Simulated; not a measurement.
## Geometry relaxation, with input and output: Cd$_{15}$Te$_{16}$ (charge −1) (part 3 of 3)

Continued. System: Cd$_{15}$Te$_{16}$ (defect cell, 31 atoms in the cell, total charge −1). Method: DFT PBE, scalar-relativistic, plane waves, PAW, spin-polarised; cutoff 420 eV, 2×2×2 k-mesh, Gaussian smearing of 0.02 eV, collinear spins. The structure derives from a Materials Project entry. It belongs to a series of runs on one base structure; here: V_Cd, charge -1, atoms relaxed at the host's cell.

**File populations.tsv**
```
# site	symbol	l	j	q_up	q_dn
# orbitals = lowdin
# n_electrons = 557.000000
# spilling = 0.005850
0	Cd	0_4S	-	0.998447	0.998442
0	Cd	0_5S	-	0.456714	0.458980
0	Cd	1_4P	-	2.999695	2.999642
0	Cd	2_4D	-	4.993318	4.991589
1	Cd	0_4S	-	0.998442	0.998439
1	Cd	0_5S	-	0.455007	0.456387
1	Cd	1_4P	-	2.999693	2.999668
1	Cd	2_4D	-	4.993380	4.992492
2	Cd	0_4S	-	0.998441	0.998439
2	Cd	0_5S	-	0.454969	0.456345
2	Cd	1_4P	-	2.999693	2.999668
2	Cd	2_4D	-	4.993377	4.992492
3	Cd	0_4S	-	0.998447	0.998442
3	Cd	0_5S	-	0.456728	0.458997
3	Cd	1_4P	-	2.999695	2.999642
3	Cd	2_4D	-	4.993317	4.991589
4	Cd	0_4S	-	0.998446	0.998441
4	Cd	0_5S	-	0.456706	0.458979
4	Cd	1_4P	-	2.999695	2.999642
4	Cd	2_4D	-	4.993316	4.991586
5	Cd	0_4S	-	0.998446	0.998441
5	Cd	0_5S	-	0.456682	0.458963
5	Cd	1_4P	-	2.999695	2.999642
5	Cd	2_4D	-	4.993319	4.991582
6	Cd	0_4S	-	0.998447	0.998442
6	Cd	0_5S	-	0.456707	0.458990
6	Cd	1_4P	-	2.999695	2.999642
6	Cd	2_4D	-	4.993319	4.991584
7	Cd	0_4S	-	0.998446	0.998441
7	Cd	0_5S	-	0.456702	0.458966
7	Cd	1_4P	-	2.999695	2.999642
7	Cd	2_4D	-	4.993317	4.991588
8	Cd	0_4S	-	0.998447	0.998441
8	Cd	0_5S	-	0.456720	0.458991
8	Cd	1_4P	-	2.999695	2.999642
8	Cd	2_4D	-	4.993317	4.991588
9	Cd	0_4S	-	0.998447	0.998442
9	Cd	0_5S	-	0.456731	0.459005
9	Cd	1_4P	-	2.999695	2.999642
9	Cd	2_4D	-	4.993317	4.991587
10	Cd	0_4S	-	0.998446	0.998441
10	Cd	0_5S	-	0.456675	0.458946
10	Cd	1_4P	-	2.999695	2.999641
10	Cd	2_4D	-	4.993318	4.991582
11	Cd	0_4S	-	0.998441	0.998439
11	Cd	0_5S	-	0.454958	0.456332
11	Cd	1_4P	-	2.999693	2.999668
11	Cd	2_4D	-	4.993376	4.992493
12	Cd	0_4S	-	0.998447	0.998442
12	Cd	0_5S	-	0.456701	0.458979
12	Cd	1_4P	-	2.999695	2.999641
12	Cd	2_4D	-	4.993321	4.991584
13	Cd	0_4S	-	0.998447	0.998442
13	Cd	0_5S	-	0.456731	0.459005
13	Cd	1_4P	-	2.999695	2.999642
13	Cd	2_4D	-	4.993319	4.991587
14	Cd	0_4S	-	0.998447	0.998442
14	Cd	0_5S	-	0.456751	0.459025
14	Cd	1_4P	-	2.999695	2.999642
14	Cd	2_4D	-	4.993318	4.991590
15	Te	0_5S	-	0.966466	0.965319
15	Te	1_5P	-	2.510446	2.357064
15	Te	2_4D	-	4.999750	4.999758
16	Te	0_5S	-	0.958315	0.958423
16	Te	1_5P	-	2.520475	2.488710
16	Te	2_4D	-	4.999729	4.999732
17	Te	0_5S	-	0.958313	0.958421
17	Te	1_5P	-	2.520472	2.488729
17	Te	2_4D	-	4.999729	4.999732
18	Te	0_5S	-	0.958315	0.958422
18	Te	1_5P	-	2.520552	2.488565
18	Te	2_4D	-	4.999729	4.999732
19	Te	0_5S	-	0.958312	0.958419
19	Te	1_5P	-	2.520515	2.488647
19	Te	2_4D	-	4.999729	4.999732
20	Te	0_5S	-	0.958302	0.958409
20	Te	1_5P	-	2.520479	2.488717
20	Te	2_4D	-	4.999729	4.999732
21	Te	0_5S	-	0.966476	0.965323
21	Te	1_5P	-	2.510921	2.356492
21	Te	2_4D	-	4.999750	4.999758
22	Te	0_5S	-	0.958310	0.958418
22	Te	1_5P	-	2.520464	2.488749
22	Te	2_4D	-	4.999729	4.999732
23	Te	0_5S	-	0.966463	0.965317
23	Te	1_5P	-	2.510345	2.357188
23	Te	2_4D	-	4.999750	4.999758
24	Te	0_5S	-	0.958312	0.958419
24	Te	1_5P	-	2.520481	2.488727
24	Te	2_4D	-	4.999729	4.999732
25	Te	0_5S	-	0.958329	0.958436
25	Te	1_5P	-	2.520551	2.488554
25	Te	2_4D	-	4.999729	4.999732
26	Te	0_5S	-	0.958316	0.958423
26	Te	1_5P	-	2.520539	2.488583
26	Te	2_4D	-	4.999729	4.999732
27	Te	0_5S	-	0.958317	0.958425
27	Te	1_5P	-	2.520475	2.488718
27	Te	2_4D	-	4.999729	4.999732
28	Te	0_5S	-	0.958310	0.958417
28	Te	1_5P	-	2.520478	2.488710
28	Te	2_4D	-	4.999729	4.999732
29	Te	0_5S	-	0.958317	0.958424
29	Te	1_5P	-	2.520495	2.488691
29	Te	2_4D	-	4.999729	4.999732
30	Te	0_5S	-	0.966466	0.965318
30	Te	1_5P	-	2.510487	2.357007
30	Te	2_4D	-	4.999750	4.999758
```

**Trajectory as extended XYZ (Å, eV, eV/Å), 3 frames, from step=1 to step=3**
```
31
Lattice="6.6200 6.6200 -6.6200 -6.6200 -6.6200 -6.6200 -6.6200 6.6200 6.6200" Properties=species:S:1:pos:R:3:forces:R:3 step=1 energy=-235502.10823
Cd   -0.0474   -0.0461   -6.5786   -0.0270  -0.0293   0.0884
Cd    3.3093    3.3105   -6.6230    0.0009  -0.0009  -0.0012
Cd   -3.3110    3.3119   -6.6223    0.0004   0.0013   0.0013
Cd   -6.5740   -3.3494   -3.3586    0.0166  -0.0707  -0.0157
Cd   -3.2715   -0.0475   -3.3587    0.0803  -0.0318  -0.0335
Cd    0.0465    3.3489   -3.2650    0.0260   0.0800   0.0351
Cd    3.2735    6.5748   -3.2656   -0.0625  -0.0087   0.0120
Cd    0.0478    0.0497    0.0423    0.0394   0.0466   0.0994
Cd   -6.6641    3.2730   -3.2658   -0.0199  -0.0737   0.0183
Cd   -3.3492    6.6693   -3.3600   -0.0666   0.0134  -0.0199
Cd   -6.6729    0.0530   -0.0481   -0.0597   0.0602  -0.1064
Cd   -3.3114    3.3117   -0.0007   -0.0006  -0.0006   0.0009
Cd    0.0459    6.5733   -0.0416    0.0213  -0.0189  -0.0805
Cd   -6.6680    3.3505    3.2605   -0.0077   0.0658  -0.0171
Cd   -3.2726    6.6662    3.3567    0.0451  -0.0124  -0.0159
Te   -1.7450   -1.7530   -5.0540   -0.0228   0.0294  -0.0268
Te    1.6485    1.6503   -4.9577   -0.0109  -0.0101  -0.0459
Te    4.9714    4.9710   -4.9591    0.0084   0.0176  -0.0425
Te   -1.6442    4.9733   -4.9605   -0.0229  -0.0205  -0.0076
Te   -4.9746   -1.6467   -1.6636   -0.0020   0.0103   0.0314
Te   -1.6504    1.6458   -1.6633   -0.0166   0.0201   0.0055
Te    1.7479    4.8851   -1.5739   -0.0188  -0.0428   0.0255
Te   -1.6455    1.6488   -8.2816   -0.0146   0.0314  -0.0037
Te   -4.8652   -4.8635   -5.0472   -0.0274  -0.0243  -0.0649
Te   -4.9710    4.9780   -1.6644    0.0232  -0.0242   0.0073
Te   -1.6469    8.2689   -1.6659   -0.0036  -0.0015   0.0444
Te   -4.9726    1.6443    1.6608    0.0196   0.0247  -0.0190
Te   -1.6487    4.9761    1.6616   -0.0314  -0.0239  -0.0098
Te   -4.9745    1.6483   -4.9611    0.0194   0.0303   0.0038
Te   -4.9776    4.9733    4.9571    0.0201  -0.0305   0.0044
Te   -8.3887    1.7551   -1.5935    0.0945  -0.0061   0.1326
31
Lattice="6.6200 6.6200 -6.6200 -6.6200 -6.6200 -6.6200 -6.6200 6.6200 6.6200" Properties=species:S:1:pos:R:3:forces:R:3 step=2 energy=-235502.12376
Cd   -0.0638   -0.0561   -6.5502    0.0224   0.0219  -0.0127
Cd    3.3078    3.3139   -6.6207   -0.0018   0.0042   0.0017
Cd   -3.3111    3.3105   -6.6235   -0.0003  -0.0014  -0.0017
Cd   -6.5602   -3.3907   -3.3709   -0.0147   0.0011   0.0237
Cd   -3.2315   -0.0550   -3.3664    0.0028   0.0254   0.0323
Cd    0.0568    3.3862   -3.2631   -0.0198   0.0074  -0.0348
Cd    3.2273    6.5625   -3.2601   -0.0136   0.0150  -0.0193
Cd    0.0590    0.0599    0.0664   -0.0273  -0.0358  -0.0170
Cd   -6.6784    3.2313   -3.2542    0.0076  -0.0025  -0.0272
Cd   -3.3958    6.6812   -3.3687   -0.0058  -0.0142   0.0301
Cd   -6.6747    0.0572   -0.0661    0.0447  -0.0499   0.0154
Cd   -3.3104    3.3120   -0.0045    0.0009   0.0004  -0.0049
Cd    0.0566    6.5631   -0.0742   -0.0181   0.0212   0.0011
Cd   -6.6832    3.3949    3.2529    0.0132   0.0044   0.0262
Cd   -3.2198    6.6833    3.3691    0.0098  -0.0002  -0.0135
Te   -1.7802   -1.7675   -5.0897    0.0043  -0.0231   0.0160
Te    1.6517    1.6467   -4.9552    0.0039   0.0017   0.0186
Te    4.9711    4.9745   -4.9544    0.0003  -0.0142   0.0121
Te   -1.6648    4.9864   -4.9641    0.0520  -0.0188   0.0234
Te   -4.9703   -1.6477   -1.6731   -0.0107  -0.0035   0.0037
Te   -1.6339    1.6623   -1.6607   -0.0249  -0.0473  -0.0194
Te    1.7665    4.8430   -1.5394    0.0228   0.0211  -0.0168
Te   -1.6613    1.6383   -8.2849    0.0405   0.0043  -0.0063
Te   -4.8498   -4.8473   -5.0984    0.0268   0.0237   0.0429
Te   -4.9878    4.9616   -1.6580    0.0176   0.0536  -0.0240
Te   -1.6561    8.2738   -1.6699    0.0202  -0.0120  -0.0151
Te   -4.9863    1.6675    1.6540    0.0184  -0.0555   0.0403
Te   -1.6367    4.9597    1.6533   -0.0041   0.0536   0.0308
Te   -4.9617    1.6384   -4.9631   -0.0450   0.0057   0.0076
Te   -4.9575    4.9863    4.9577   -0.0492  -0.0070  -0.0195
Te   -8.3778    1.7742   -1.5144   -0.0727   0.0207  -0.0936
31
Lattice="6.6200 6.6200 -6.6200 -6.6200 -6.6200 -6.6200 -6.6200 6.6200 6.6200" Properties=species:S:1:pos:R:3:forces:R:3 step=3 energy=-235502.12948
Cd   -0.0547   -0.0514   -6.5470    0.0004  -0.0003   0.0014
Cd    3.3091    3.3120   -6.6224    0.0003  -0.0003   0.0001
Cd   -3.3111    3.3118   -6.6228    0.0002   0.0000   0.0001
Cd   -6.5671   -3.3848   -3.3653   -0.0005  -0.0007   0.0000
Cd   -3.2351   -0.0511   -3.3645    0.0011  -0.0001  -0.0002
Cd    0.0523    3.3865   -3.2611    0.0002   0.0022   0.0011
Cd    3.2333    6.5687   -3.2603   -0.0014   0.0001   0.0005
Cd    0.0527    0.0547    0.0725    0.0002  -0.0001   0.0017
Cd   -6.6742    3.2355   -3.2596    0.0002  -0.0008  -0.0002
Cd   -3.3877    6.6752   -3.3650   -0.0005  -0.0003   0.0002
Cd   -6.6733    0.0543   -0.0760   -0.0008   0.0006  -0.0025
Cd   -3.3107    3.3122   -0.0027   -0.0001   0.0000   0.0004
Cd    0.0524    6.5687   -0.0776    0.0003  -0.0005  -0.0019
Cd   -6.6749    3.3884    3.2551    0.0003   0.0009   0.0000
Cd   -3.2331    6.6755    3.3610    0.0002  -0.0006  -0.0005
Te   -1.7735   -1.7696   -5.0839    0.0063   0.0052   0.0060
Te    1.6509    1.6520   -4.9513    0.0011   0.0013   0.0001
Te    4.9685    4.9708   -4.9513   -0.0013  -0.0014  -0.0001
Te   -1.6530    4.9833   -4.9632    0.0001  -0.0007  -0.0009
Te   -4.9701   -1.6493   -1.6735    0.0013  -0.0013   0.0002
Te   -1.6390    1.6534   -1.6612   -0.0010   0.0000   0.0006
Te    1.7701    4.8501   -1.5420   -0.0054   0.0064  -0.0057
Te   -1.6525    1.6400   -8.2816    0.0000   0.0005   0.0011
Te   -4.8489   -4.8465   -5.0848   -0.0054  -0.0053   0.0066
Te   -4.9831    4.9703   -1.6611    0.0008   0.0001   0.0005
Te   -1.6521    8.2728   -1.6737   -0.0006   0.0011  -0.0001
Te   -4.9826    1.6542    1.6568    0.0009  -0.0006  -0.0005
Te   -1.6386    4.9700    1.6566   -0.0008   0.0003  -0.0005
Te   -4.9693    1.6401   -4.9635    0.0000   0.0006  -0.0009
Te   -4.9689    4.9837    4.9582   -0.0003  -0.0004   0.0008
Te   -8.3915    1.7735   -1.5394    0.0043  -0.0057  -0.0073
```

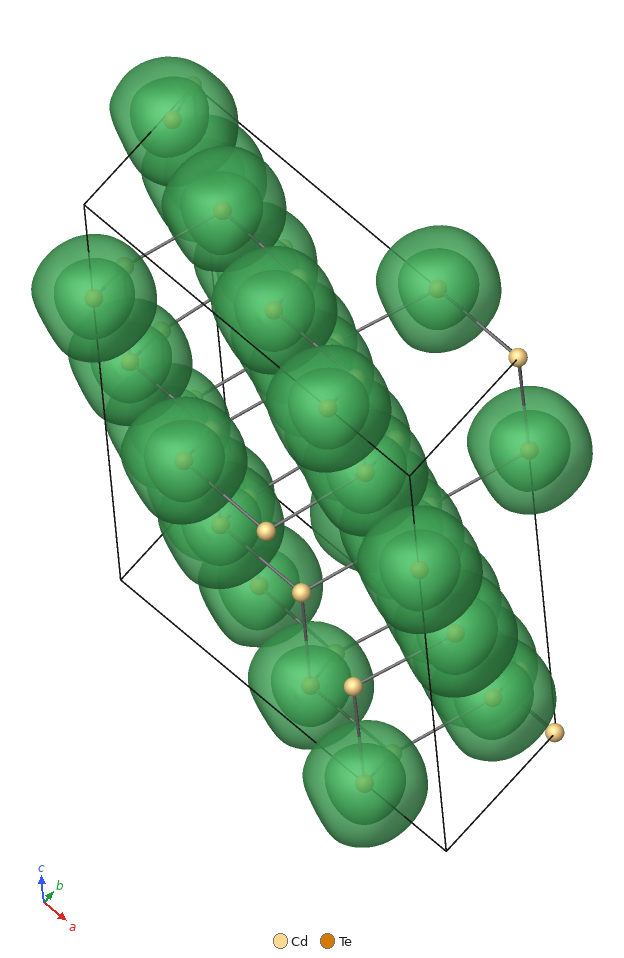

Isosurface of the electron localisation function at 0.55 (green), seen slightly off an axis. Core shells and regions of very low density are left out. Sticks mark near contacts. The outline is the calculation cell. Values along some short contacts: Cd–Te (2.84 Å): the ELF is about 0.50 at the midpoint. Cd–Te (2.88 Å): the ELF peaks at about 0.70 in the valence shell of Te, 1.2 Å from its nucleus, and drops to about 0.15 between the two atoms. The plotted fields are those of the smooth pseudo-waves, so they aren't physical inside the PAW spheres.

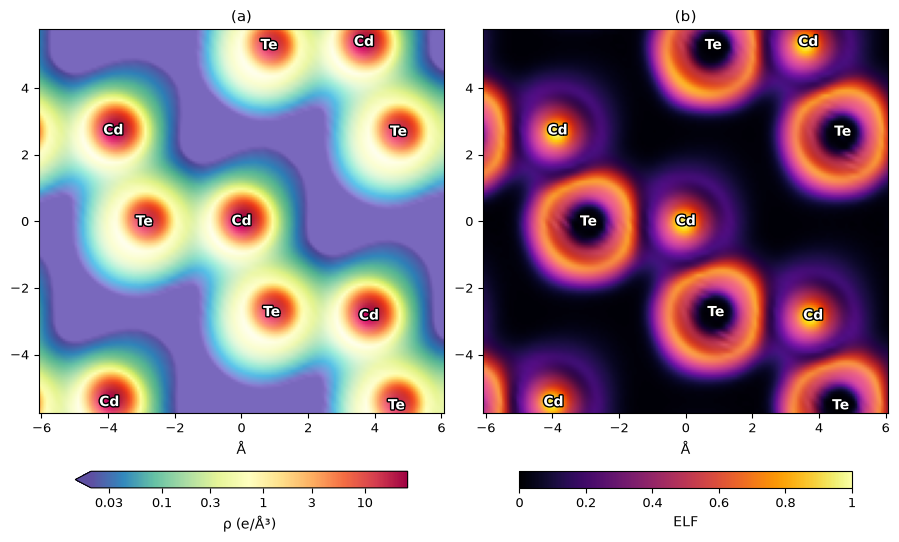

(a) valence charge density (pseudo); (b) electron localisation function on the (100) plane of the calculation cell. Atoms in the plane: Cd and Te. Cd–Te (2.84 Å): ρ is about 0.34 e/Å³ halfway; the ELF is about 0.50 at the midpoint. Cd–Te (2.90 Å): the density is about 0.3 e/Å³ at the midpoint; the ELF peaks at about 0.70 in the valence shell of Te, 1.2 Å from its nucleus, and drops to about 0.15 between the two atoms. Away from the nuclei the density in this plane falls to 0.006 e/Å³ at its lowest. The strong features right at Cd lie inside the PAW spheres (semicore, d or f shells) and say nothing about bonding.

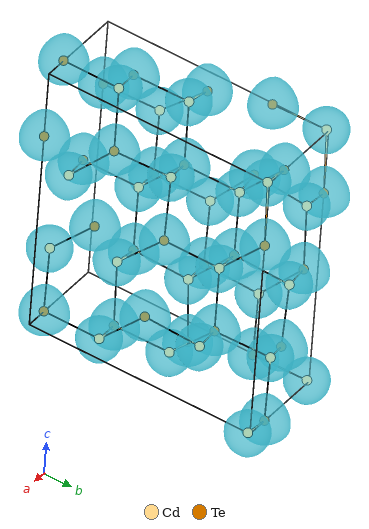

Isosurface of the valence pseudo-density at 0.4 e/Å³ (cyan), seen slightly off an axis. Sticks mark near contacts. The outline is the calculation cell. At this value the density breaks into separate islands; it holds about 85 % of the electrons treated as valence (semicore included). It is pinched off along the Cd–Te (2.84 Å) and Cd–Te (2.88 Å) contacts. On the grid the lowest density along these lines, outside the cores, is 0.33 e/Å³ (Cd–Te, 2.84 Å) and 0.3 e/Å³ (Cd–Te, 2.88 Å).

This output came from the following input.

**The input**
```yaml
crystal:
  lattice:
    - [6.620040484, 6.620040484, -6.620040484]
    - [-6.620040484, -6.620040484, -6.620040484]
    - [-6.620040484, 6.620040484, 6.620040484]
  atoms:
    - { symbol: Cd, position: [0.4933855649, 0.5004475666, 9.44691e-05] }
    - { symbol: Cd, position: [0.7502561795, 0.2502771319, 8.92719e-05] }
    - { symbol: Cd, position: [0.7503076776, 0.7502384236, 0.5002098737] }
    - { symbol: Cd, position: [0.0006953482, 0.7501911336, 0.2435442324] }
    - { symbol: Cd, position: [0.2500902879, 0.5007667754, 0.2435025802] }
    - { symbol: Cd, position: [0.4995364407, 0.2430835135, 0.2494276114] }
    - { symbol: Cd, position: [0.7432261413, -0.0005953406, 0.2493373183] }
    - { symbol: Cd, position: [0.0005586681, -0.0068023311, 0.0001428554] }
    - { symbol: Cd, position: [0.4938611727, 0.7499857254, 0.7505309675] }
    - { symbol: Cd, position: [0.7574999102, 0.5067354681, 0.7566810881] }
    - { symbol: Cd, position: [0.0076365273, 0.5076262452, 0.5079971017] }
    - { symbol: Cd, position: [0.2501780347, 0.2501537926, 0.5002254856] }
    - { symbol: Cd, position: [0.4996122573, -0.0003282208, 0.4930057345] }
    - { symbol: Cd, position: [0.0067930183, 0.2573585745, 0.7566781678] }
    - { symbol: Cd, position: [0.2499596714, -0.0063549872, 0.7506558018] }
    - { symbol: Te, position: [0.2493238611, 0.51352237, -0.0005986851], spin: 0.25 }
    - { symbol: Te, position: [0.4990887553, 0.2499350094, 0.0001355476] }
    - { symbol: Te, position: [0.7500008715, -0.0009325967, -3.393e-05] }
    - { symbol: Te, position: [0.750282881, 0.4988436322, 0.4998032949] }
    - { symbol: Te, position: [0.0012722768, 0.5013727313, 0.2513527005] }
    - { symbol: Te, position: [0.2499346081, 0.2502813569, 0.248960232] }
    - { symbol: Te, position: [0.4878298345, -0.013145395, 0.236943556], spin: 0.25 }
    - { symbol: Te, position: [0.7500287248, 0.7497748793, 0.2488142012] }
    - { symbol: Te, position: [0.013872074, 0.7486702894, 0.0001280519], spin: 0.25 }
    - { symbol: Te, position: [0.5016858302, 0.5011625224, 0.7514285824] }
    - { symbol: Te, position: [0.7503539537, 0.2502077609, 0.7489205812] }
    - { symbol: Te, position: [-0.0012490142, 0.2501364592, 0.4997639029] }
    - { symbol: Te, position: [0.2503364035, -0.0009768674, 0.5003540975] }
    - { symbol: Te, position: [0.4991927175, 0.7504158192, 0.5002059374] }
    - { symbol: Te, position: [0.00123075, 0.0015494682, 0.7515751843] }
    - { symbol: Te, position: [0.2529095919, 0.7539316692, 0.7661380965], spin: 0.25 }
  host:
    lattice:
      - [0.0, 3.310020242, 3.310020242]
      - [3.310020242, 0.0, 3.310020242]
      - [3.310020242, 3.310020242, 0.0]
    atoms:
      - { symbol: Cd, position: [0.0, 0.0, 0.0] }
      - { symbol: Te, position: [0.25, 0.25, 0.25] }
total_charge: -1
basis:
  ecutwfc: 420
  xc_grid: 2
kpoints:
  mp_grid: { grid: [2, 2, 2], shift: [0.5, 0.5, 0.5] }
hamiltonian:
  xc: pbe
scf:
  occupations: { method: gaussian, width: 0.02 }
  lower_state_search: "off"
output:
  forces: true
  stress: false
  eigenvalues: true
  populations: true
  charged_corrections:
    defect_position: [0.25, 0.75, 0.0]
    epsilon: [[12.6122, 0.0, 0.0], [0.0, 12.6122, 0.0], [0.0, 0.0, 12.6122]]
  write_density: true
  write_potential: true
  elf: true
  volumetric_format: npy
magnetization:
  spin_polarized: true
relax:
  adjacent_minimum: "off"
  f_tol: 0.03
  max_steps: 40
```

Launched with:
```bash
dft run input.yaml --threads 8 --pin off --max-ram 16384MiB --backend cpu --events-out ev --progress --plain --runs-dir out
```

**Summary**

| quantity | value |
| --- | --- |
| outcome | converged |
| electrons treated | 557 |
| free energy | −235502.1295 eV |
| Fermi energy | 6.075 eV |
| gap on the k-point mesh | none (metallic) |
| net moment of the cell | 1.00 μB |
| integrated absolute moment | 1.04 μB |
| final volume | 1160.49 Å³ |
| largest force (length of the vector) at the end | 0.010 eV/Å |
| hardware | 8 threads of Arm Neoverse V2, 24 GiB of memory available, shared host |
| wall time | 6.1 min (CPU time 44 min) |
| peak memory | 12 GiB |
